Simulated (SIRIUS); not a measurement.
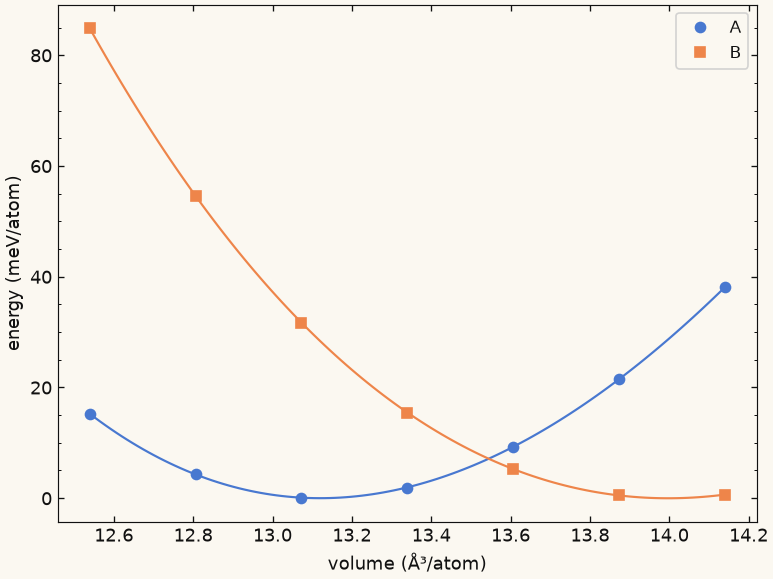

The figure compares two calculations of the energy against volume, each curve from its own zero. The first is for TiNi, space group Pm-3m (No. 221).

The cell holds 2 atoms.

Method: all-electron LAPW DFT, collinear spins; energies at scaled volumes of the given cell, shape and fractions fixed, counted from the fit's minimum, third-order Birch-Murnaghan fit (SIRIUS 7.12.0). Level: WC, collinear spin.

k mesh 9×9×9; occupations Fermi–Dirac; smearing width 0.05 eV; potentials all electron FP LAPW; program settings basis apw+lo standard, gk cutoff 3.74 1/bohr, pw cutoff 20 1/bohr.

In the second, the level changes from WC to RPBE.

### Which of A and B is the second calculation, and what did the change do?

B. The equilibrium volume rises from 13.12 to 14.00 Å³/atom (+6.7 %) and the bulk modulus falls from 176 to 148 GPa (−16 %).

V0 and the bulk modulus come from third-order Birch–Murnaghan fits.

Wall-clock times with 2 atoms in the input: WC equation of state, 11 min; RPBE equation of state, 12 min. They ran on one thread of Arm Neoverse V2. Each time covers all that its run computed. The hosts were shared with other jobs, which can slow a run.
